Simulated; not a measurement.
Consider SiO$_{2}$.

```
Si O
1.0
     5.03555    0.00000    0.00000
    -2.51777    4.36091    0.00000
     0.00000    0.00000    8.56524
Si O
4 8
Direct
  0.66667 0.33333 0.93704
  0.66667 0.33333 0.56296
  0.33333 0.66667 0.06296
  0.33333 0.66667 0.43704
  0.00000 0.41318 0.00000
  0.41318 0.41318 0.50000
  0.58682 0.00000 0.50000
  0.58682 0.58682 0.00000
  0.00000 0.58682 0.50000
  0.66667 0.33333 0.75000
  0.33333 0.66667 0.25000
  0.41318 0.00000 0.00000
```

Space group P6₃22; a cell that goes back to a database of computed crystals (as listed there, or changed since), not necessarily the ambient phase; started from the database structure prototype, which need not be the ambient phase.

Computed with DFT, r2SCAN, plane waves, PAW.

**What will maps of the valence pseudo-density and electron localisation function show?**

Si–O (1.60 Å): ρ is about 1.3 e/Å³ halfway; the ELF peaks at about 0.85 between the atoms, as expected for a polar covalent bond.

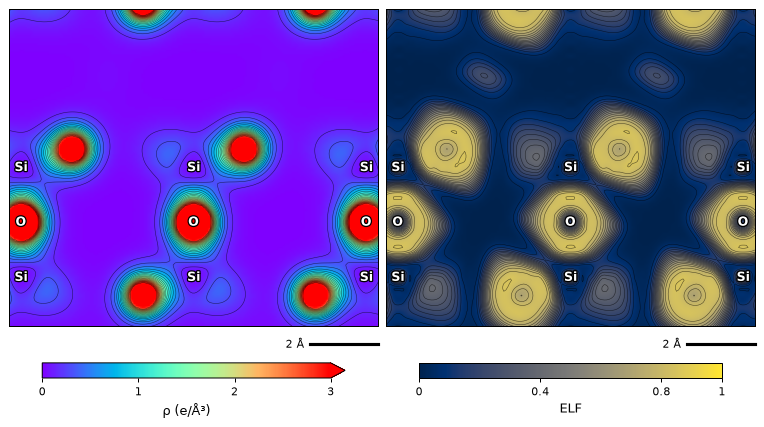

Computed valence pseudo-density and electron localisation function on the (100) plane of the conventional cell, in this order. Atoms just off the plane (O, 0.3 Å away) can leave unmarked features too.

In a PAW calculation such maps are meaningful between the atoms, not at the nuclei.

Time and hardware: the r2SCAN single point behind this (12 atoms in its input) took 4.5 s (wall time) on one NVIDIA H100 GPU, with 2 threads of AMD EPYC 7R13 (Zen 3). The host was shared, and the program was a development build.
